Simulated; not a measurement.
# A series of single points on YSb

System: YSb (Fmmm, 2 atoms in the cell).
Method: DFT LDA, scalar-relativistic, plane waves, PAW, no spin polarisation.

The 5 runs differ only in the geometry, by a strain of the cell at fixed fractional positions. Against run 3, the strain is εxx = −0.93 η and εyy = η. The structure derives from an entry of the Crystallography Open Database.

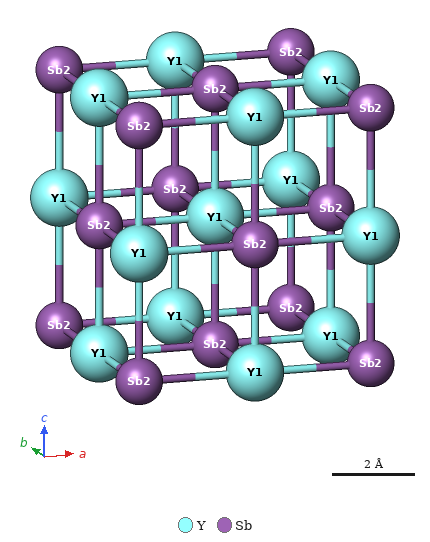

Figure 1. The structure of run 3 (ball-and-stick view of the cell 4 times as large as that of the calculation, set on its symmetry axes, seen slightly off an axis; atoms are numbered from 1 in the order of the input).

**Input of run 3**
```yaml
crystal:
  lattice:
    - [0.0, 2.9789375, 3.095]
    - [3.2110625, 0.0, 3.095]
    - [3.2110625, 2.9789375, 0.0]
  atoms:
    - { symbol: "Y", position: [0.5, 0.5, 0.5] }
    - { symbol: Sb, position: [0.0, 0.0, 0.0] }
basis:
  ecutwfc: 420
kpoints:
  mp_grid: { grid: [14, 14, 14] }
hamiltonian:
  xc: lda
scf:
  occupations: { method: gaussian, width: 0.15 }
output:
  forces: true
  stress: true
  eigenvalues: true
```

Run 4 differs from it as follows:
```diff
-    - [0.0, 2.9789375, 3.095]
-    - [3.2110625, 0.0, 3.095]
-    - [3.2110625, 2.9789375, 0.0]
+    - [0.0, 3.327125, 3.095]
+    - [2.862875, 0.0, 3.095]
+    - [2.862875, 3.327125, 0.0]
```

**Results, with one run withheld**

```tsv
run	strain parameter η (%)	free energy per atom, from the lowest run given (meV)	pressure (GPa)
1	−9.7351	426.53	5.62
2	−7.7922	286.86	2.99
3	0.0000	0.00	−3.18
4	11.6883	?	?
5	19.4805	605.52	8.78
```

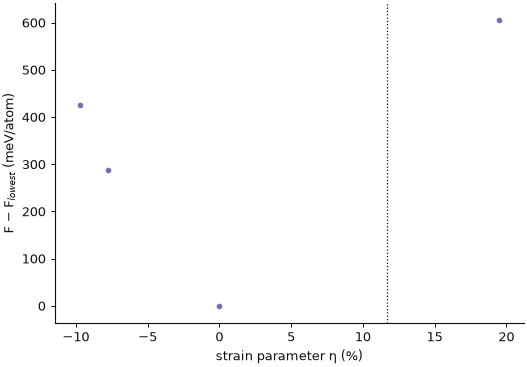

Figure 2. Free energy per atom of the runs given; the dotted line marks run 4.

Estimate the energy of run 4 from the others.

A quadratic polynomial in the coordinate, fitted to the 4 runs given, misses them by at most 9.61 meV per atom. With x = η − 0.4883, it reads F = −11.109 − 16.005 x + 2.553 x² (meV per atom). At run 4 it gives 129.88 meV per atom, and the run itself gives 97.86. The fit has its minimum at η = 3.6228 %.

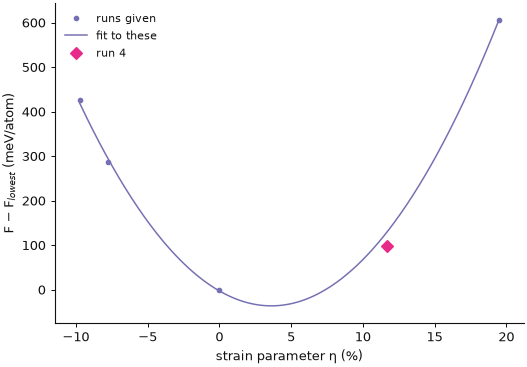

Figure 3. The fit and the withheld run.

**Output, shortened to warnings, some set-up lines, iterations and results (run 4)**
```
Basis set: ecut = 420 eV, 1149 PW (Γ)
Symmetry: 8 space group operations
k-points: 428 of 2744
Initial density: superposition of atomic densities (neutral atoms: chi_scale 0, normalization atom), corrected by the library's trained network
[...]
SCF iter   1: F=—  HF=-10083.566739 eV  |F-HF|=—  |Δ(HF+E_count)|=         —  Δρ=5.69e-3  dr2=6.80e-3  ethr=1.77e-3  ⟨swp⟩=5.6  Hψ=36037  notcnv=0
SCF iter   2: F=—  HF=-10083.564432 eV  |F-HF|=—  |Δ(HF+E_count)|=   2.31e-3  Δρ=3.12e-3  dr2=2.15e-3  ethr=2.61e-5  ⟨swp⟩=1.7  Hψ=11884  notcnv=0
SCF iter   3: F=—  HF=-10083.563926 eV  |F-HF|=—  |Δ(HF+E_count)|=   5.06e-4  Δρ=3.61e-4  dr2=8.47e-5  ethr=8.26e-6  ⟨swp⟩=2.7  Hψ=13515  notcnv=0
SCF iter   4: F=—  HF=-10083.563912 eV  |F-HF|=—  |Δ(HF+E_count)|=   1.42e-5  Δρ=2.26e-4  dr2=2.52e-5  ethr=3.26e-7  ⟨swp⟩=2.0  Hψ=12409  notcnv=0
SCF iter   5: F=—  HF=-10083.563900 eV  |F-HF|=—  |Δ(HF+E_count)|=   1.18e-5  Δρ=6.45e-5  dr2=3.27e-6  ethr=9.69e-8  ⟨swp⟩=2.0  Hψ=12272  notcnv=0
SCF iter   6: F=—  HF=-10083.563899 eV  |F-HF|=—  |Δ(HF+E_count)|=   1.03e-6  Δρ=1.22e-5  dr2=1.05e-7  ethr=1.26e-8  ⟨swp⟩=2.0  Hψ=12426  notcnv=0
SCF iter   7: F=-10083.563899 eV  HF=-10083.563899 eV  |F-HF|=4.97e-9  |Δ(HF+E_count)|=   5.67e-9  Δρ=3.85e-6  dr2=8.29e-9  ethr=3.85e-10  ⟨swp⟩=4.6  Hψ=25488  notcnv=0
SCF 1 converged in 7 iterations: F = -10083.563899 eV  dr2 = 8.29e-9
SCF converged after 7 iterations
Free energy (F): -10083.563899 eV
Harris-Foulkes:  -10083.563899 eV  (|F-HF|=4.97e-9)
Internal energy: -10083.560444 eV  (E = F + TS)
E sigma→0 (E₀):  -10083.562172 eV
Entropy (-TS):   -0.003455 eV (-1.728 meV/atom)
Fermi energy:    9.840740 eV
--- Per-component energies (eV) ---
  E_band       = -275.796356
  E_kinetic    = 516.203564
  E_local      = -2245.920962  (includes V_loc(G=0)·N_el)
  E_nonlocal   = 421.272061
  E_hartree    = 942.600517
  E_xc         = -310.870953
  E_vxc        = -297.612541  (∫ρ·V_xc dr)
  E_paw        = -7152.644155  (= ΣΔE_a)
  E_vpaw       = -554.935710  (= ΣTr[D̂ρ^β])
  E_aug_tail   = -0.000000  (compensation charges beyond the density's cutoff)
  E_ewald      = -2255.088924
  E_core_change = 0.888409  (= ΣΔE_core)
  E_smearing   = -0.003455  (= −TS)
  E_closure    = 0.000000  (closes the sum)
  Σ components = -10083.563899   (vs F -10083.563899, Δ=0.00e0)
--- Forces (eV/Å), atoms counted from 1 ---
  atom   1  Y      0.00000000     0.00000000     0.00000000
  atom   2  Sb     0.00000000     0.00000000    -0.00000000
  max |Σ_I F_I| component: 3.94e-31 eV/Å
--- Stress (GPa, compression-positive) ---
       10.521195       0.000000       0.000000
        0.000000      -9.314583       0.000000
        0.000000       0.000000      -3.986377
  P = ⅓ Tr σ = -0.9266 GPa (-9.266 kbar)
```

Time and hardware: 5 timed runs behind this (LDA single point; inputs of 2 atoms) needed 15 to 17 s of wall time each (median 17 s), on one thread (processor not recorded). The program was a development build.
